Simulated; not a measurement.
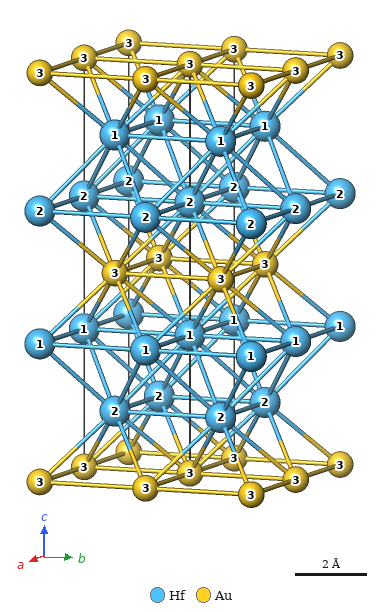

Reference structure: a crystal of Hf$_{2}$Au (set up in I4/mmm). Style: ball-and-stick. Shown: the conventional cell (2 times the calculation's cell), repeated 2 × 2 × 1 with one cell outlined, slightly off an axis. Lengths and directions refer to the drawn axes.

Method: DFT PBE, scalar-relativistic, plane waves, PAW. Settings: plane-wave cutoff 420 eV; k-point mesh 18 × 18 × 18; occupations gaussian; smearing width 0.1 eV; no spin polarisation.

Change: Every hafnium atom is replaced by zirconium, which gives Zr$_{2}$Au. Cell and atoms are relaxed again (to zero pressure within 0.1 GPa, forces under 0.01 eV/Å).

Question: What does the calculation give for the changed structure?

Answer: The volume per atom goes from 20.65 to 21.31 Å³. The volume changes by +3.2 %, with a = b 3.252 → 3.304 Å (+1.6 %), c 11.719 → 11.712 Å (−0.1 %). The space group stays I4/mmm (No. 139).

Drawn alike, the variant:

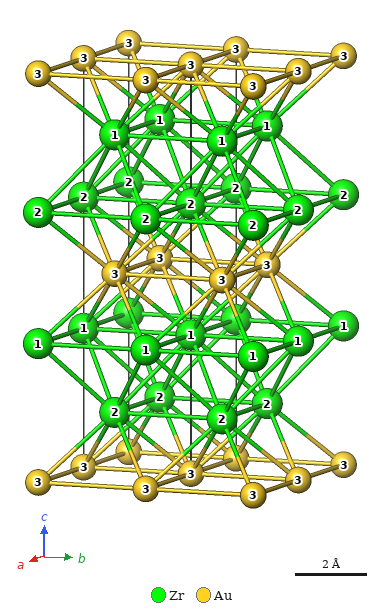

Run times: of two of the runs behind this (PBE cell relaxation; inputs of 3 atoms), the shorter needed 2.3 min of wall time and the longer 5.2 min, on 1 to 2 threads of Arm Neoverse V1 (where recorded). Some hosts were shared with other jobs. The program was a development build.
